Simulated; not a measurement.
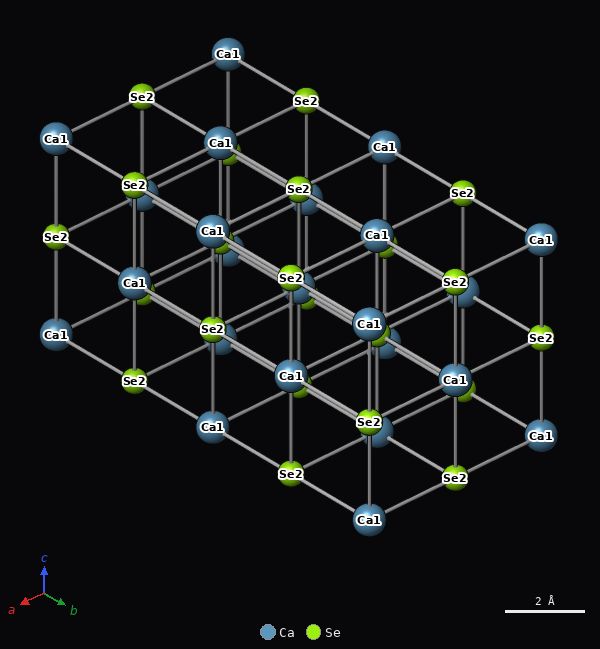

This is a symmetric starting cell of CaSe. Style: ball-and-stick. Shown: the conventional cell (4 times the calculation's cell), repeated 1 × 2 × 1 with one cell outlined, from a free direction. Lengths and directions refer to the drawn axes.

These are results of DFT PBEsol, scalar-relativistic, plane waves, PAW, not measurements. Set-up: plane-wave cutoff 420 eV; k-point mesh 8 × 8 × 8; occupations gaussian; smearing width 0.02 eV; no spin polarisation.

Change: All lengths are scaled by +1.7 % (volume +5.1 %), the atoms keeping their fractional coordinates. No relaxation follows. The starting cell wasn't computed here and needn't be at equilibrium, so the pressure needn't be due to the change alone.

Question: Predict the response.

Answer: The pressure is −3.2 GPa (not all of it need come from the change, since the unchanged cell can be under pressure at this level too). All forces vanish by symmetry. Among the bonded contacts that change: Ca–Se 2.956 → 3.006 Å. The space group stays Fm-3m (No. 225).

Drawn alike, the variant:

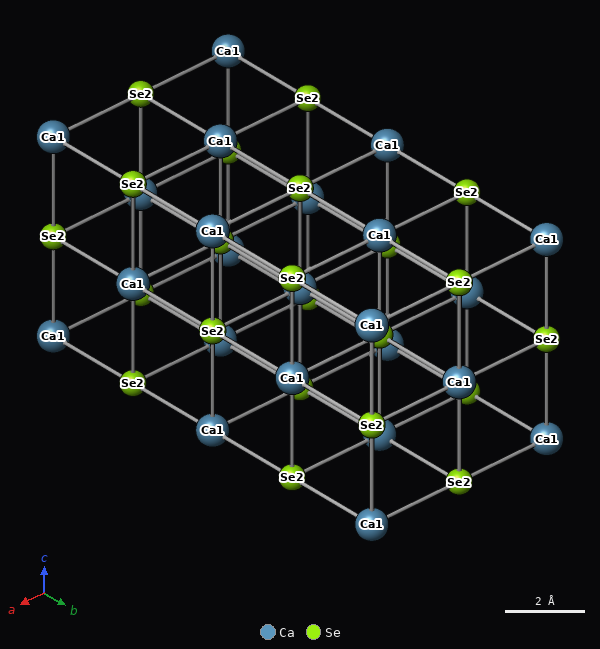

Cost: the PBEsol single point behind this (2 atoms in its input) took 3.7 s (wall time) on one thread (processor not recorded). Launch command: `dft run input.yaml --threads 1 --pin off --max-ram 1331MiB --backend cpu --events-out ev --progress --plain --runs-dir out`. The program was a development build.
